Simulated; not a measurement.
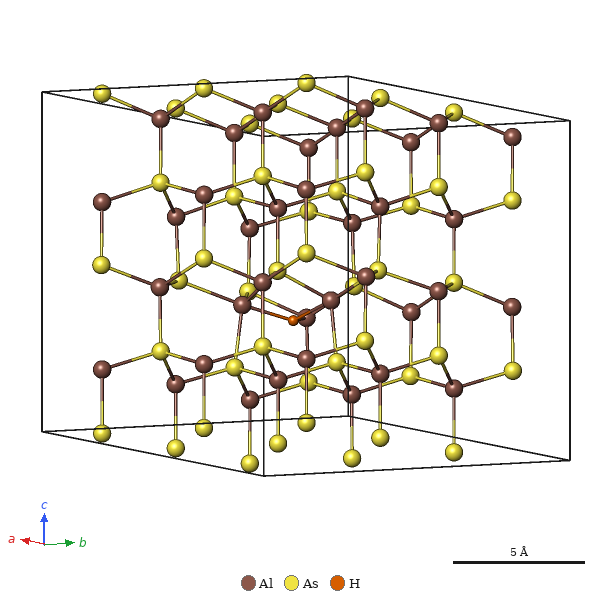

Drawn in the ball-and-stick manner and seen from a general direction. Thin lines show the supercell, with boundary atoms drawn in all their periodic places. The host is AlAs, in a cell of 72 sites, and the cell carries a charge of -1.

> What defect is present?

An interstitial hydrogen atom. It is bonded to three Al at about 2.1 Å.

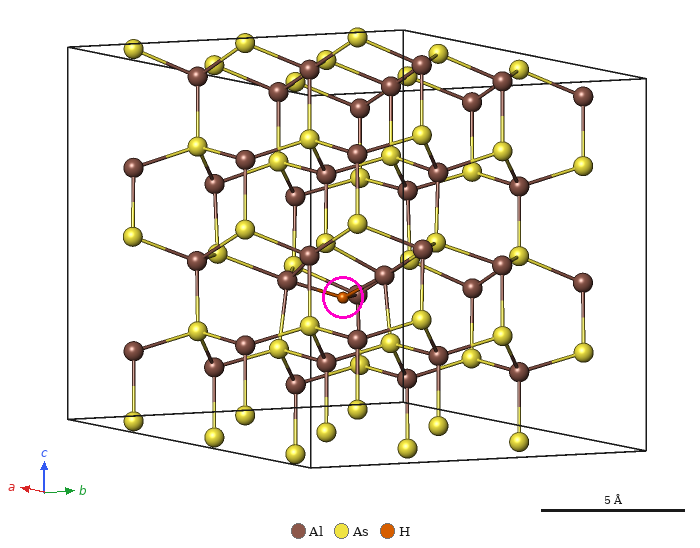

The same cell with a ring at the defect's site.

The atoms were relaxed in the host's cell with DFT PBE, scalar-relativistic, plane waves, PAW.

Time and hardware: the PBE relaxation behind this took 56 s of wall time on 4 threads of virtual AMD Turin (Zen 5). Shared machine; development build.
